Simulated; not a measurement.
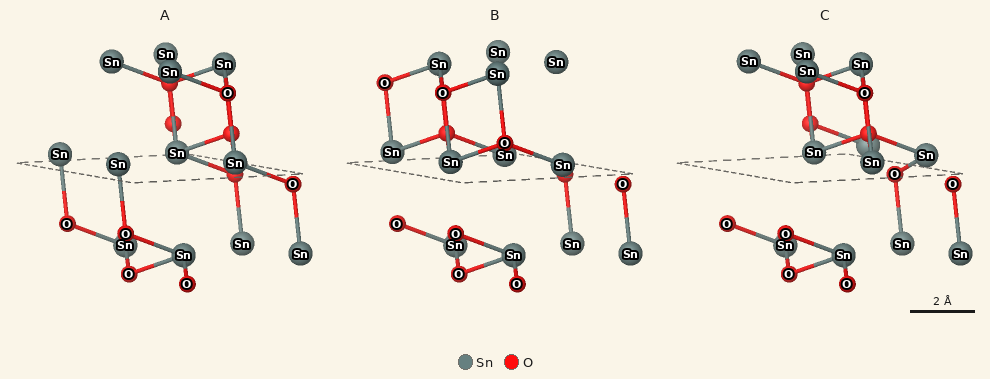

Frames of a one-coordinate scan of crystalline SnO (P4/nmm). A ball-and-stick model of the layers on both sides of the dashed plane, seen from the side, nearly along that plane.

These are results of an electronic-structure code, DFT LDA, scalar-relativistic, plane waves, PAW, not measurements. (plane-wave cutoff 420 eV; k-point mesh 6 × 9 × 4; occupations gaussian; smearing width 0.03 eV; no spin polarisation). Energies (free energies at the smearing named) are counted from the cell as listed in its source, which wasn't relaxed.

What is being scanned?

The crystal above a cut along the (1 0 1) plane of the conventional cell (between a plane of O below and one of Sn above, 0.71 Å apart) is slid rigidly by fractions of an in-plane lattice vector 7.23 Å long (a generalised stacking fault). In the frames the slip is 0.00 (A), 0.50 (B), 0.90 (C). One cut stands in each cell, which starts 9.0 Å high; nothing is relaxed, and the dashed outline marks the cut. Their energies are 0 mJ/m², 1900 mJ/m², 1560 mJ/m².

Time and hardware: 10 of the runs behind this (LDA single point; inputs of 12 atoms) took 12 to 39 s of wall time each (median 25 s), on 2 threads of AMD EPYC 9R45 (Zen 5). The hosts were shared, so the times are rough. The program was a development build.
